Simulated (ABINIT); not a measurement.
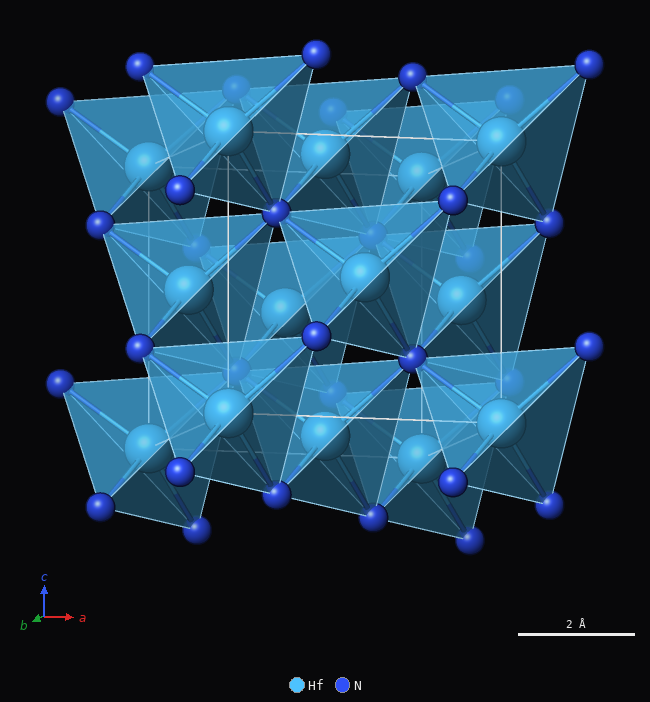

*The structure (polyhedral view of the cell 4 times as large as that of the calculation, set on its symmetry axes, seen at an oblique angle; polyhedra are completed across the faces of the cell). An atom can appear more than once, as a periodic image.*

## Single-point calculation of HfN

- system: HfN (F-43m, 2 atoms in the cell)
- method: Kohn-Sham DFT of a periodic cell, PW91, JTH PAW PBE v2.0, no spin polarisation (ABINIT 10.8.3)

The structure derives from a Materials Project entry.

**Input**
```
pp_dirpath "./"
pseudos "Hf.GGA_PBE-JTH.xml, N.GGA_PBE-JTH.xml"

acell 6.5604536516 6.5604536516 6.5604536516
rprim
     0.0000000000     0.7071067812     0.7071067812
     0.7071067812     0.0000000000     0.7071067812
     0.7071067812     0.7071067812     0.0000000000
ntypat 2
znucl 72 7
natom 2
typat 1 2
xcart
     0.0000000000     0.0000000000     0.0000000000
     1.2274110000     1.2274110000     1.2274110000 Angstrom

ecut 31.0
pawecutdg 53.0
pawxcdev 0

kptopt 1
ngkpt 9 9 9
nshiftk 1
shiftk 0.0 0.0 0.0

ixc -109134

nband 13
occopt 3
tsmear 0.00183747

nstep 100
tolvrs 1.0e-9

iomode 3
prtwf 0
prtden 0
prteig 0
prtebands 0
enunit 2
```

Command:
```bash
abinit run.abi > log 2>&1
```

**What the program printed**
```
.Version 10.8.3 of ABINIT
 Symmetries : space group F-4 3 m (#216); Bravais cF (face-center cubic)
================================================================================
 Values of the parameters that define the memory need of the present run
     intxc =       0    ionmov =       0      iscf =      17    lmnmax =      18
     lnmax =       6     mgfft =      36  mpssoang =       3    mqgrid =    3001
     natom =       2  nloc_mem =       2    nspden =       1   nspinor =       1
    nsppol =       1      nsym =      24    n1xccc =       1    ntypat =       2
    occopt =       3   xclevel =       2
       mpw =        1667          nfft =       46656          nkpt =          35
 PAW method is used; the additional fine FFT grid is defined by:
   mgfftf=        45    nfftf =     91125
================================================================================
================================================================================

--------------------------------------------------------------------------------
------------- Echo of variables that govern the present computation ------------
--------------------------------------------------------------------------------
 -outvars: echo values of preprocessed input variables --------
            acell      6.5604536516E+00  6.5604536516E+00  6.5604536516E+00 Bohr
              amu      1.78490000E+02  1.40067400E+01
             ecut      3.10000000E+01 Hartree
           enunit           2
              ixc     -109134
         kptrlatt        9    0    0      0    9    0      0    0    9
          kptrlen      5.90440829E+01
            natom           2
            nband          13
            ngfft          36      36      36
          ngfftdg          45      45      45
             nkpt          35
            nstep         100
             nsym          24
           ntypat           2
           occopt           3
        pawecutdg      5.30000000E+01 Hartree
         pawxcdev           0
           prtden           0
        prtebands           0
           prteig           0
            prtwf           0
            rprim      0.0000000000E+00  7.0710678120E-01  7.0710678120E-01
                       7.0710678120E-01  0.0000000000E+00  7.0710678120E-01
                       7.0710678120E-01  7.0710678120E-01  0.0000000000E+00
          spgroup         216
           tolvrs      1.00000000E-09
           tsmear      1.83747000E-03 Hartree
            typat      1  2
           useylm           1
           xangst      0.0000000000E+00  0.0000000000E+00  0.0000000000E+00
                       1.2274109992E+00  1.2274109992E+00  1.2274109992E+00
            xcart      0.0000000000E+00  0.0000000000E+00  0.0000000000E+00
                       2.3194706324E+00  2.3194706324E+00  2.3194706324E+00
             xred      0.0000000000E+00  0.0000000000E+00  0.0000000000E+00
                       2.5000000000E-01  2.5000000000E-01  2.5000000000E-01
            znucl       72.00000    7.00000

================================================================================

 chkinp: Checking input parameters for consistency.

================================================================================
== DATASET  1 ==================================================================

--- !DatasetInfo
iteration_state: {dtset: 1, }
dimensions: {natom: 2, nkpt: 35, mband: 13, nsppol: 1, nspinor: 1, nspden: 1, mpw: 1667, }
cutoff_energies: {ecut:  31.0, pawecutdg:  53.0, }
electrons: {nelect:   1.70000000E+01, charge:   0.00000000E+00, occopt:   3.00000000E+00, tsmear:   1.83747000E-03, }
meta: {optdriver: 0, ionmov: 0, optcell: 0, iscf: 17, paral_kgb: 0, }
...

 Real(R)+Recip(G) space primitive vectors, cartesian coordinates (Bohr,Bohr^-1):
 R(1)=  0.0000000  4.6389413  4.6389413  G(1)= -0.1077832  0.1077832  0.1077832
 R(2)=  4.6389413  0.0000000  4.6389413  G(2)=  0.1077832 -0.1077832  0.1077832
 R(3)=  4.6389413  4.6389413  0.0000000  G(3)=  0.1077832  0.1077832 -0.1077832
 Unit cell volume ucvol=  1.9965795E+02 bohr^3
 Angles (23,13,12)=  6.00000000E+01  6.00000000E+01  6.00000000E+01 degrees

 Coarse grid specifications (used for wave-functions):

 getcut: wavevector=  0.0000  0.0000  0.0000  ngfft=  36  36  36
         ecut(hartree)=     31.000   => boxcut(ratio)=   2.18939

 Fine grid specifications (used for densities):

 getcut: wavevector=  0.0000  0.0000  0.0000  ngfft=  45  45  45
         ecut(hartree)=     53.000   => boxcut(ratio)=   2.04652

--- Pseudopotential description ------------------------------------------------
- pspini: atom type   1  psp file is ./Hf.GGA_PBE-JTH.xml
 Pseudopotential format is: paw10
 basis_size (lnmax)=  6 (lmn_size= 18), orbitals=   0   0   1   1   2   2
 Spheres core radius: rc_sph= 2.41119446
 Shapefunction is SIN type: shapef(r)=[sin(pi*r/rshp)/(pi*r/rshp)]**2
 Radius for shape functions =  2.41119446
 Compensation charge density is not taken into account in XC energy/potential

- pspini: atom type   2  psp file is ./N.GGA_PBE-JTH.xml
 Pseudopotential format is: paw10
 basis_size (lnmax)=  4 (lmn_size=  8), orbitals=   0   0   1   1
 Spheres core radius: rc_sph= 1.20497474
 Shapefunction is SIN type: shapef(r)=[sin(pi*r/rshp)/(pi*r/rshp)]**2
 Radius for shape functions =  1.00243812
 Compensation charge density is not taken into account in XC energy/potential

   1.63067352E+03                                ecore*ucvol(ha*bohr**3)
--------------------------------------------------------------------------------

================================================================================

--- !BeginCycle
iteration_state: {dtset: 1, }
solver: {iscf: 17, nstep: 100, nline: 4, wfoptalg: 10, }
tolerances: {tolvrs: 1.00E-09, }
...

     iter   Etot(hartree)      deltaE(h)  residm     nres2
 ETOT  1  -59.065175225438    -5.907E+01 3.676E+00 9.234E+00
 ETOT  2  -60.277641140900    -1.212E+00 6.090E-02 1.151E+01
 ETOT  3  -60.259531877727     1.811E-02 1.129E-02 1.878E+00
 ETOT  4  -60.256294008895     3.238E-03 4.150E-03 5.238E-01
 ETOT  5  -60.256517165071    -2.232E-04 3.484E-03 5.934E-03
 ETOT  6  -60.256525550835    -8.386E-06 1.824E-03 6.874E-04
 ETOT  7  -60.256526870061    -1.319E-06 2.434E-03 1.286E-04
 ETOT  8  -60.256527217342    -3.473E-07 9.994E-04 1.654E-05
 ETOT  9  -60.256527198551     1.879E-08 1.273E-03 5.022E-07
 ETOT 10  -60.256527199466    -9.151E-10 5.126E-04 1.656E-08
 ETOT 11  -60.256527199549    -8.265E-11 5.454E-04 6.024E-09
 ETOT 12  -60.256527199544     4.832E-12 2.581E-04 2.821E-11

 At SCF step   12       nres2   =  2.82E-11 < tolvrs=  1.00E-09 =>converged.

 Cartesian components of stress tensor (hartree/bohr^3)
  sigma(1 1)=  8.76632437E-06  sigma(3 2)=  0.00000000E+00
  sigma(2 2)=  8.76632437E-06  sigma(3 1)=  0.00000000E+00
  sigma(3 3)=  8.76632437E-06  sigma(2 1)=  0.00000000E+00

--- !ResultsGS
iteration_state: {dtset: 1, }
comment   : Summary of ground state results
lattice_vectors:
- [  0.0000000,   4.6389413,   4.6389413, ]
- [  4.6389413,   0.0000000,   4.6389413, ]
- [  4.6389413,   4.6389413,   0.0000000, ]
lattice_lengths: [   6.56045,    6.56045,    6.56045, ]
lattice_angles: [ 60.000,  60.000,  60.000, ] # degrees, (23, 13, 12)
lattice_volume:   1.9965795E+02
convergence: {deltae:  4.832E-12, res2:  2.821E-11, residm:  2.581E-04, diffor: null, }
etotal    :  -6.02565272E+01
entropy   :   0.00000000E+00
fermie    :   3.97812285E-02
cartesian_stress_tensor: # hartree/bohr^3
- [  8.76632437E-06,   0.00000000E+00,   0.00000000E+00, ]
- [  0.00000000E+00,   8.76632437E-06,   0.00000000E+00, ]
- [  0.00000000E+00,   0.00000000E+00,   8.76632437E-06, ]
pressure_GPa:  -2.5791E-01
xred      :
- [  0.0000E+00,   0.0000E+00,   0.0000E+00, Hf]
- [  2.5000E-01,   2.5000E-01,   2.5000E-01,  N]
cartesian_forces: # hartree/bohr
- [ -3.62777446E-30,  -3.62777446E-30,   1.08833234E-29, ]
- [  3.62777446E-30,   3.62777446E-30,  -1.08833234E-29, ]
force_length_stats: {min:   1.20319667E-29, max:   1.20319667E-29, mean:   1.20319667E-29, }
...

 Integrated electronic density in atomic spheres:
 ------------------------------------------------
 Atom  Sphere_radius  Integrated_density
    1        2.41119          9.61344922
    2        1.20497          2.58710551

================================================================================

 ----iterations are completed or convergence reached----

 Mean square residual over all n,k,spin=   28.100E-07; max=  25.810E-05
 reduced coordinates (array xred) for    2 atoms
       0.000000000000      0.000000000000      0.000000000000
       0.250000000000      0.250000000000      0.250000000000
 rms dE/dt=  4.7600E-29; max dE/dt=  6.7316E-29; dE/dt below (all hartree)
    1       0.000000000000      0.000000000000      0.000000000000
    2       0.000000000000      0.000000000000     -0.000000000000

 cartesian coordinates (angstrom) at end:
    1      0.00000000000000     0.00000000000000     0.00000000000000
    2      1.22741099919075     1.22741099919075     1.22741099919075

 cartesian forces (hartree/bohr) at end:
    1     -0.00000000000000    -0.00000000000000     0.00000000000000
    2      0.00000000000000     0.00000000000000    -0.00000000000000
 frms,max,avg= 6.9466592E-30 1.0883323E-29   0.000E+00  0.000E+00  0.000E+00 h/b

 cartesian forces (eV/Angstrom) at end:
    1     -0.00000000000000    -0.00000000000000     0.00000000000000
    2      0.00000000000000     0.00000000000000    -0.00000000000000
 frms,max,avg= 3.5721158E-28 5.5964299E-28   0.000E+00  0.000E+00  0.000E+00 e/A
 length scales=  6.560453651600  6.560453651600  6.560453651600 bohr
              =  3.471642563257  3.471642563257  3.471642563257 angstroms
 Fermi (or HOMO) energy (hartree) =   0.03978   Average Vxc (hartree)=  -0.41687
 Eigenvalues (hartree) for nkpt=  35  k points:
 kpt#   1, nband= 13, wtk=  0.00137, kpt=  0.0000  0.0000  0.0000 (reduced coord)
  -2.26036   -1.10412   -1.10412   -1.10412   -0.55352   -0.16075   -0.16075   -0.16075
   0.01412    0.12182    0.12182    0.28160    0.28160
      occupation numbers for kpt#   1
   2.00000    2.00000    2.00000    2.00000    2.00000    2.00000    2.00000    2.00000
   2.00000    0.00000    0.00000    0.00000    0.00000
 prteigrs : prtvol=0 or 1, do not print more k-points.

 Fermi (or HOMO) energy (eV) =   1.08250   Average Vxc (eV)= -11.34353
 Eigenvalues (   eV  ) for nkpt=  35  k points:
 kpt#   1, nband= 13, wtk=  0.00137, kpt=  0.0000  0.0000  0.0000 (reduced coord)
 -61.50745  -30.04454  -30.04454  -30.04454  -15.06203   -4.37423   -4.37423   -4.37423
   0.38420    3.31479    3.31479    7.66282    7.66282
 prteigrs : prtvol=0 or 1, do not print more k-points.

--- !EnergyTerms
iteration_state     : {dtset: 1, }
comment             : Components of total free energy in Hartree
kinetic             :  1.12448038191080E+01
hartree             :  9.29551416197075E+00
xc                  : -1.18025941334244E+01
Ewald energy        : -4.69435781359883E+01
psp_core            :  8.16733559612674E+00
local_psp           : -1.14142718678300E+01
PAW spherical_terms : -1.88035234034357E+01
internal            : -6.02563139634729E+01
'-kT*entropy'       : -2.11581525068677E-04
total_energy        : -6.02565255449980E+01
total_energy_eV     : -1.63966359044576E+03
...

--- !EnergyTermsDC
iteration_state     : {dtset: 1, }
comment             : '"Double-counting" decomposition of free energy'
band_energy         : -1.30839770266114E+01
Ewald energy        : -4.69435781359883E+01
psp_core            :  8.16733559612674E+00
xc_dc               : -1.39404827943918E+01
PAW spherical_terms :  5.54438674284582E+00
internal            : -6.02563156180190E+01
'-kT*entropy'       : -2.11581525068677E-04
total_energy_dc     : -6.02565271995441E+01
total_energy_dc_eV  : -1.63966363546825E+03
...

--- !EnergyTermsWithPAWCore
iteration_state     : {dtset: 1, }
comment             : 'Components of total free energy, including PAW core contributions'
Total energy        : -1.51349498643597E+04
Total energy DC     : -1.51349498660142E+04
Total energy (eV)   : -4.11842966572649E+05
Total energy DC (eV): -4.11842966617672E+05
...

 Cartesian components of stress tensor (hartree/bohr^3)
  sigma(1 1)=  8.76632437E-06  sigma(3 2)=  0.00000000E+00
  sigma(2 2)=  8.76632437E-06  sigma(3 1)=  0.00000000E+00
  sigma(3 3)=  8.76632437E-06  sigma(2 1)=  0.00000000E+00

-Cartesian components of stress tensor (GPa)         [Pressure= -2.5791E-01 GPa]
- sigma(1 1)=  2.57914167E-01  sigma(3 2)=  0.00000000E+00
- sigma(2 2)=  2.57914167E-01  sigma(3 1)=  0.00000000E+00
- sigma(3 3)=  2.57914167E-01  sigma(2 1)=  0.00000000E+00

== END DATASET(S) ==============================================================
================================================================================

 -outvars: echo values of variables after computation  --------
            acell      6.5604536516E+00  6.5604536516E+00  6.5604536516E+00 Bohr
           etotal     -6.0256527200E+01
            fcart     -3.6277744606E-30 -3.6277744606E-30  1.0883323382E-29
                       3.6277744606E-30  3.6277744606E-30 -1.0883323382E-29
            rprim      0.0000000000E+00  7.0710678120E-01  7.0710678120E-01
                       7.0710678120E-01  0.0000000000E+00  7.0710678120E-01
                       7.0710678120E-01  7.0710678120E-01  0.0000000000E+00
           strten      8.7663243690E-06  8.7663243690E-06  8.7663243691E-06
                       0.0000000000E+00  0.0000000000E+00  0.0000000000E+00
           xangst      0.0000000000E+00  0.0000000000E+00  0.0000000000E+00
                       1.2274109992E+00  1.2274109992E+00  1.2274109992E+00
             xred      0.0000000000E+00  0.0000000000E+00  0.0000000000E+00
                       2.5000000000E-01  2.5000000000E-01  2.5000000000E-01
 Calculation completed.
```

**Key numbers**

```json
{"quantity": "outcome", "value": "converged"}
{"quantity": "space group (tolerance 0.01 Å)", "value": "F-43m (216)"}
{"quantity": "electrons treated", "value": "17"}
{"quantity": "free energy", "value": "−1639.6636 eV"}
{"quantity": "Fermi energy", "value": "1.083 eV"}
{"quantity": "gap on the k-point mesh", "value": "none (metallic)"}
{"quantity": "pressure", "value": "−0.26 GPa"}
{"quantity": "largest force (length of the vector)", "value": "under 0.001 eV/Å"}
{"quantity": "hardware", "value": "1 thread of Arm Neoverse N1, 24 GiB of memory available, shared host"}
{"quantity": "wall time", "value": "54 s"}
{"quantity": "peak memory", "value": "0.14 GiB"}
```

**Notes**

Spin–orbit coupling is left out, which matters for Hf. The cell holds an odd number of electrons but the run has no spin polarisation.
